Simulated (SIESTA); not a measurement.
# A series of single points on HgTe

System: HgTe (2 atoms in the cell).
Method: Kohn-Sham DFT of a periodic cell, PBEGcGxLO, PseudoDojo 0.4 standard NC, numerical atomic orbitals, no spin polarisation (SIESTA 5.4.2).

The 7 runs differ only in the geometry, by an even scaling of the cell at fixed fractional positions. The structure derives from an entry of the Crystallography Open Database.

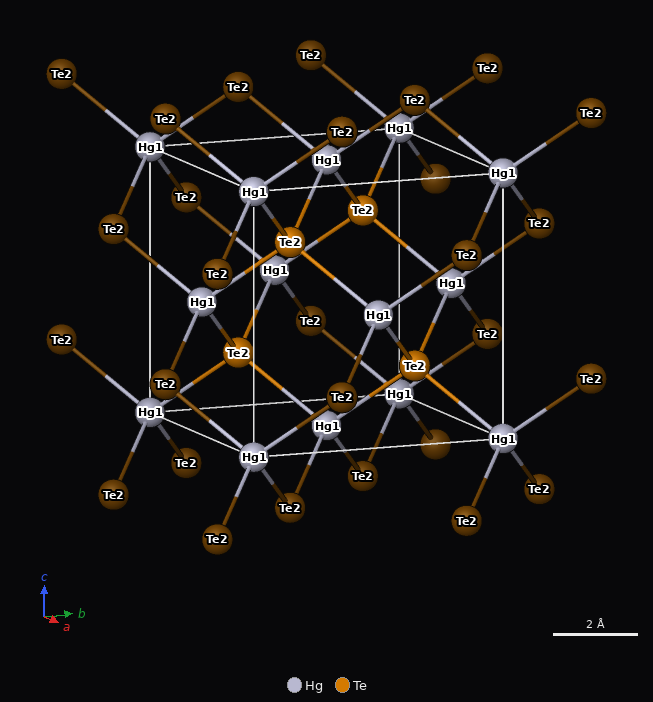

Figure 1. The structure of run 4 (ball-and-stick view of the cell 4 times as large as that of the calculation, set on its symmetry axes, seen slightly off an axis; neighbours outside the cell are drawn fainter; atoms are numbered from 1 in the order of the input).

**Input of run 4**
```
SystemName                      Coloradoite
SystemLabel                     HgTe
NumberOfSpecies                 2
NumberOfAtoms                   2
%block ChemicalSpeciesLabel
  1  80 Hg
  2  52 Te
%endblock ChemicalSpeciesLabel

LatticeConstant                 1.0 Ang
%block LatticeVectors
     0.0000000000     3.2145000000     3.2145000000
     3.2145000000     0.0000000000     3.2145000000
     3.2145000000     3.2145000000     0.0000000000
%endblock LatticeVectors
AtomicCoordinatesFormat         Fractional
%block AtomicCoordinatesAndAtomicSpecies
     0.0000000000     0.0000000000     0.0000000000  1  Hg
     0.7500000000     0.7500000000     0.7500000000  2  Te
%endblock AtomicCoordinatesAndAtomicSpecies

%block kgrid.MonkhorstPack
    7   0   0  0.0
    0   7   0  0.0
    0   0   7  0.0
%endblock kgrid.MonkhorstPack
XC.Functional                   GGA
XC.Authors                      PBEGcGxLO
PAO.BasisSize                   DZP
PAO.EnergyShift                 0.002 Ry
Mesh.Cutoff                     800 Ry
OccupationFunction              FD
ElectronicTemperature           0.05 eV
MaxSCFIterations                120
SCF.MustConverge                false
SCF.Mixer.Method                Pulay
SCF.Mixer.Weight                0.25
SCF.Mixer.History               8
SCF.DM.Tolerance                5.0e-05
SCF.H.Tolerance                 1.0e-03 eV
WriteForces                     true
Charge.Mulliken                 end
```

Command:
```bash
siesta < HgTe.fdf > HgTe.out 2>&1
```

Lattice vectors (Å) and fractional positions of run 4:
```
   0.000000    3.214500    3.214500
   3.214500    0.000000    3.214500
   3.214500    3.214500    0.000000
Hg  0.000000  0.000000  0.000000
Te  0.750000  0.750000  0.750000
```

Run 3 differs from it as follows:
```diff
-     0.0000000000     3.2145000000     3.2145000000
-     3.2145000000     0.0000000000     3.2145000000
-     3.2145000000     3.2145000000     0.0000000000
+     0.0000000000     3.1929255244     3.1929255244
+     3.1929255244     0.0000000000     3.1929255244
+     3.1929255244     3.1929255244     0.0000000000
```

**Results, with one run withheld**

```tsv
run	volume per atom (Å³)	free energy per atom, from the lowest run given (meV)	pressure (GPa)
1	31.223	68.79	6.61
2	31.887	44.64	5.05
3	32.551	?	?
4	33.215	13.46	2.65
5	33.880	4.62	1.61
6	34.544	0.13	0.59
7	35.208	0.00	−0.24
```

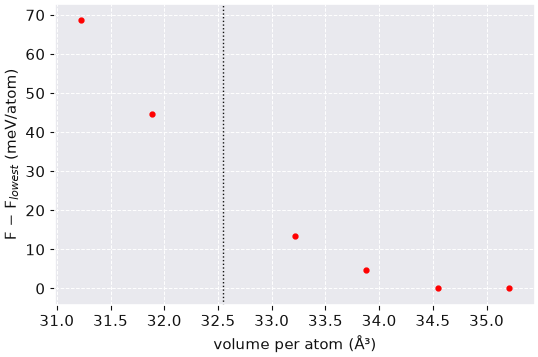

Figure 2. Free energy per atom of the runs given; the dotted line marks run 3.

What should run 3 give?

A cubic polynomial in V^(−2/3) (the Birch–Murnaghan form), fitted to the 6 runs given, misses them by at most 0.22 meV per atom. With x = V^(−2/3) − 0.09666 Å⁻², it reads F = 12.262 + 8103.6 x + 1.291e+06 x² − 2.678e+06 x³ (meV per atom). At run 3 it gives 26.48 meV per atom, and the run itself gives 26.61. The slope of the fit gives a pressure −dF/dV of 3.79 GPa there, and the run prints 3.72 GPa. The two needn't agree exactly: the fit is approximate, and the printed stress carries an error of its own. The fit has its minimum at 34.948 Å³ per atom, where V d²F/dV² gives 46.9 GPa: the bulk modulus at this level, since symmetry fixes the shape and the positions.

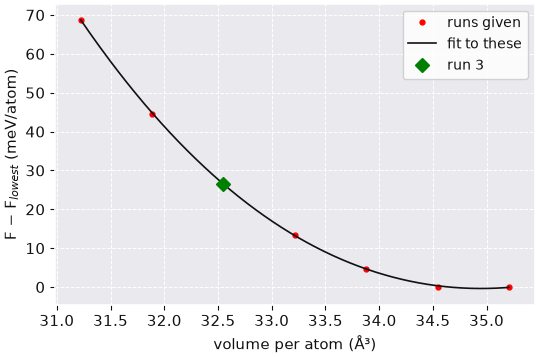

Figure 3. The fit and the withheld run.

**Some lines of the output (run 3)**
```
[...]
outcell: Cell volume (Ang**3)        :     65.1023
stepf: Fermi-Dirac step function
siesta: Etot    =     -7348.585934
siesta: FreeEng =     -7348.588298
        iscf     Eharris(eV)        E_KS(eV)     FreeEng(eV)     dDmax    Ef(eV) dHmax(eV)
siesta: E_KS(eV) =            -7368.1280
siesta: E_KS - E_eggbox =     -7368.1280
siesta: Etot    =     -7368.128047
siesta: FreeEng =     -7368.128746
siesta:         Fermi =      -3.144674
siesta: Cell volume =         65.102304 Ang**3
    Orbital volume contribution        =           1.528979 eV
```

Notes on the run: xc_check: WARNING: Pseudopotential generated with GGA PBE functional. Points of doubt noted for this run: valence orbitals made in semicore potential. Spin–orbit coupling is left out, which matters for Hg. With a small basis of atomic orbitals these values can differ much from converged plane-wave results.

Timing: 7 timed runs behind this (PBEGcGxLO single point; inputs of 2 atoms) needed 20 to 24 s of wall time each (median 21 s), on one thread of Arm Neoverse V2. Launch command of the longest: `siesta HgTe.fdf > HgTe.out 2>&1`. The hosts were shared with other jobs.
